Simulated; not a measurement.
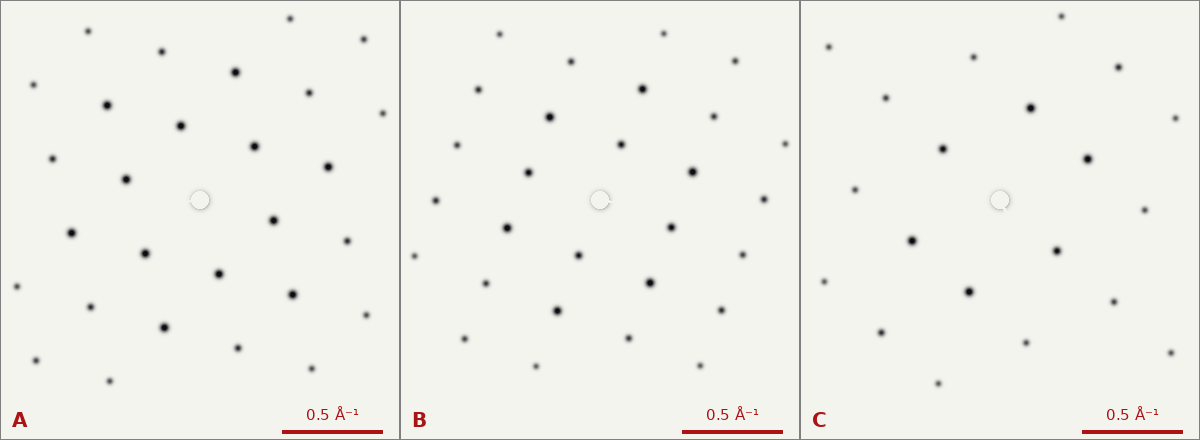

Computed electron diffraction patterns, 200 kV, single scattering only, B = 0.5 Å².

All three come from B2W, space group P6/mmm (No. 191), a = 3.02 Å, c = 3.37 Å (hexagonal axes). Structure: the end point of a relaxation with DFT PBE, scalar-relativistic, plane waves, PAW.

> Assign the zone axes [001], [100], [101] to A, B and C.

A is [001]: hexagonal net of 1 -1 0 at d = 2.61 Å and 1 0 0 at d = 2.61 Å, at 60.0°. B is [100]: rectangular net of 0 0 1 at d = 3.37 Å and 0 1 0 at d = 2.61 Å, at 90.0°. C is [101]: centred rectangular net of 0 1 0 at d = 2.61 Å and 1 0 -1 at d = 2.07 Å, at 66.7°.

Cost: the PBE cell relaxation behind this (3 atoms in its input) took 4.8 s (wall time) on 8 threads (processor not recorded). The program was a development build.
